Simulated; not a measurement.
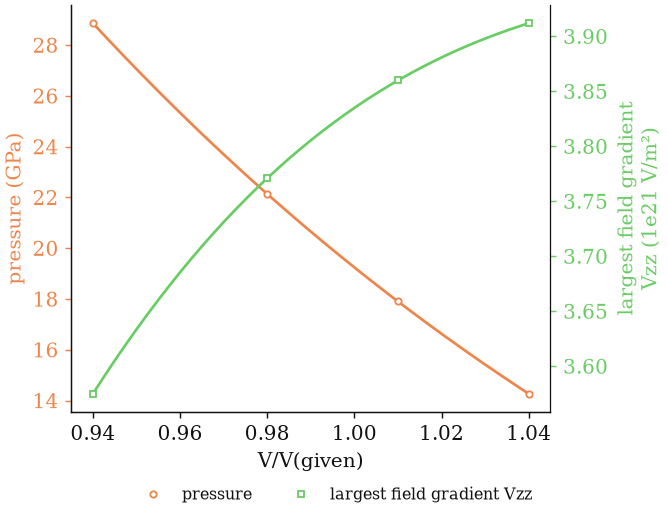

The picture above shows the pressure and largest field gradient Vzz against V/V(given) for Sb, space group I4/mmm (No. 139).

Structure:
```yaml
crystal:
  lattice:
    - [-1.50500, 1.50500, 2.48000]
    - [1.50500, -1.50500, 2.48000]
    - [1.50500, 1.50500, -2.48000]
  atoms:
    - { symbol: Sb, position: [0.00000, 0.00000, 0.00000] }
```

Method: periodic Kohn-Sham DFT of a crystal at fixed atoms, scaled to the stated factor times the given cell; pressure positive in compression. Level: PBE.

method frozen-core PAW; relativity scalar; k mesh 19×19×19; occupations Fermi–Dirac; smearing width 0.05 eV; wave cutoff 420 eV; PAW set soft_2.

V(given) is 22.47 Å³/atom.

**Read off the course of the pressure.**

It falls from 28.9 GPa at V/V(given) 0.94 to 14.3 GPa at 1.04.

**How does the largest field gradient Vzz vary with V/V(given)?**

It rises from 3.575 1e21 V/m² at V/V(given) 0.94 to 3.912 1e21 V/m² at 1.04.

Note: field gradient without spin-orbit coupling on heavy atoms; no gap: field gradients move with the k mesh; no spin-orbit coupling on heavy atoms; the volumes run don't bracket the minimum of the energy, so any equilibrium value is extrapolated; the atomic fractions, and in a volume scan the shape, are frozen while scaling, which makes layered, chain and framework solids too stiff.

The computed values:

| V/V(given) | pressure (GPa) | largest field gradient Vzz (1e21 V/m²) |
| --- | --- | --- |
| 0.94 | 28.9 | 3.575 |
| 0.98 | 22.1 | 3.771 |
| 1.01 | 17.9 | 3.860 |
| 1.04 | 14.3 | 3.912 |

Cost: 4 timed runs behind this needed 6.8 to 9.7 s of wall time each, on one thread of Intel Xeon Platinum 8488C (Sapphire Rapids). Launch command: `dft run input.yaml --threads 1 --pin off --max-ram 3072MiB --backend cpu --events-out ev --progress --plain --runs-dir out`. The hosts were shared with other jobs. The program was a development build.
